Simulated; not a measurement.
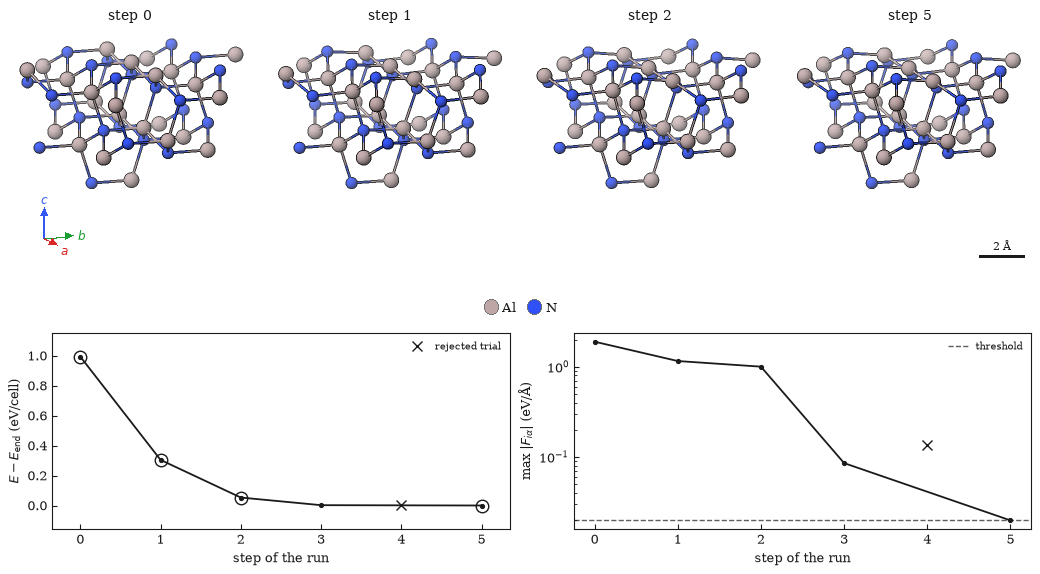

Frames of a relaxation of a slab of composition AlN (cut from the P6_3mc phase), marked on the history of the run. The picture is a ball-and-stick view of the atoms within 5.8 Å of the atom that moves most (axes of the 2 × 2 repeat of the cell, outlined in the plane, without the vacuum (origin shifted)), seen slightly off an axis.

Case: (1 0 0) slab, atoms relaxed. The slab is the (1 0 0) face of AlN.

Theory: DFT PBEsol, scalar-relativistic, plane waves, PAW.

Input file:
```yaml
crystal:
  lattice:
    - [3.1136926474, 0.0, 0.0]
    - [0.0, 4.9834165452, 0.0]
    - [0.0, 0.0, 26.6849933731]
  atoms:
    - { symbol: Al, position: [0.0, 0.9984919241, 0.2810568433] }
    - { symbol: "N", position: [0.0, 0.6165080759, 0.2810568433] }
    - { symbol: Al, position: [0.5, 0.4984919241, 0.3147404058] }
    - { symbol: "N", position: [0.5, 0.1165080759, 0.3147404058] }
    - { symbol: Al, position: [0.5, 0.9984919241, 0.382107531] }
    - { symbol: "N", position: [0.5, 0.6165080759, 0.382107531] }
    - { symbol: Al, position: [0.0, 0.4984919241, 0.4157910936] }
    - { symbol: "N", position: [0.0, 0.1165080759, 0.4157910936] }
    - { symbol: Al, position: [0.0, 0.9984919241, 0.4831582187] }
    - { symbol: "N", position: [0.0, 0.6165080759, 0.4831582187] }
    - { symbol: Al, position: [0.5, 0.4984919241, 0.5168417813] }
    - { symbol: "N", position: [0.5, 0.1165080759, 0.5168417813] }
    - { symbol: Al, position: [0.5, 0.9984919241, 0.5842089064] }
    - { symbol: "N", position: [0.5, 0.6165080759, 0.5842089064] }
    - { symbol: Al, position: [0.0, 0.4984919241, 0.617892469] }
    - { symbol: "N", position: [0.0, 0.1165080759, 0.617892469] }
    - { symbol: Al, position: [0.0, 0.9984919241, 0.6852595942] }
    - { symbol: "N", position: [0.0, 0.6165080759, 0.6852595942] }
    - { symbol: Al, position: [0.5, 0.4984919241, 0.7189431567] }
    - { symbol: "N", position: [0.5, 0.1165080759, 0.7189431567] }
basis:
  ecutwfc: 420
kpoints:
  mp_grid: { grid: [9, 6, 1] }
hamiltonian:
  xc: pbesol
scf:
  occupations: { method: gaussian, width: 0.05 }
output:
  forces: true
  eigenvalues: true
relax:
  adjacent_minimum: "off"
  f_tol: 0.02
  max_steps: 60
efield:
  axis: 3
  dipole_correction: true
  ramp_width: 0.04
```

Command:
```bash
dft run input.yaml --threads 2 --pin off --max-ram 5120MiB --backend cpu --events-out ev --progress --plain --runs-dir out
```

### What happens along the run?

The energy falls by 0.994 eV per cell of the calculation in 4 accepted moves (5 points after the start). The largest force component goes from 1.9 to 0.02 eV/Å. The line search rejected the trial step at point 4 of the run, counted from 0. The largest moves relative to the structure's centre, 0.29 Å, are those of Al1 and Al19. Al19 goes at 26° to the normal (−c side). Largest moves by element: Al 0.29 Å, N 0.05 Å. The cell stays as it was. Some distances before and after: Al19–N20 1.904 → 1.768 Å, N16–Al17 1.891 → 1.960 Å, Al17–N20 1.891 → 1.834 Å, Al15–N18 1.891 → 1.946 Å. Among the angles between lasting bonds that change: Al15–N18–Al19 110.8° → 101.2°, N18–Al19–N20 108.1° → 116.6°, Al17–N20–Al17 110.8° → 116.2°. Cost: 3.7 min on 2 threads of Arm Neoverse V1 (shared host), peak memory 0.86 GiB. From step 0 to 1: Al atoms move most (0.18 Å), energy −0.689 eV per cell of the calculation. From step 1 to 2: Al atoms move most (0.11 Å), energy −0.251 eV per cell of the calculation. From step 2 to 5: N atoms move most (0.03 Å), energy −53.2 meV per cell of the calculation.

```
step  E − E(0), meV/atom  largest force component, eV/Å      note
   0                0.00                         1.8987          
   1              -34.47                         1.1578          
   2              -47.04                         1.0026          
   3              -49.59                         0.0852          
   4              -49.57                         0.1349  rejected
   5              -49.70                         0.0197
```
